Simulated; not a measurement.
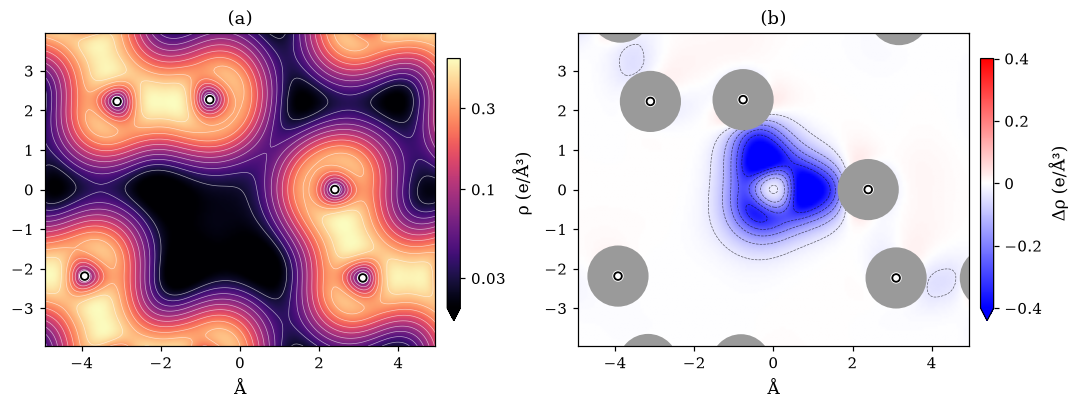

A point defect in Si, in a 54-site supercell (relaxed): (a) valence pseudo-density and (b) its difference from the perfect crystal, on a plane through the defect site (centre) and two of its neighbours; periodic copies of the defect may show near the edges. Circles mark nuclei; grey discs cover the cores in (b).

Host space group Fd-3m; k mesh 1×1×1 (Γ alone, too coarse to place levels well against the band edges), Gaussian smearing of 0.05 eV; spin-polarised. The defect started at one place with small seeded moments; other sites and spin states weren't tried.

Theory: DFT PBE, scalar-relativistic, plane waves, PAW.

### Which defect is it: a silicon vacancy, interstitial H or interstitial Li?

A silicon vacancy: the site holds no atom, and the density that its bonds or shells gave is missing. Counted by group (filled d shells left out), the cell holds 4 valence electrons fewer than the perfect one, and no moment.

Run times: 6.3 min (neutral defect) and 5.9 s (perfect supercell), on 4 threads of Arm Neoverse N1 (shared host).
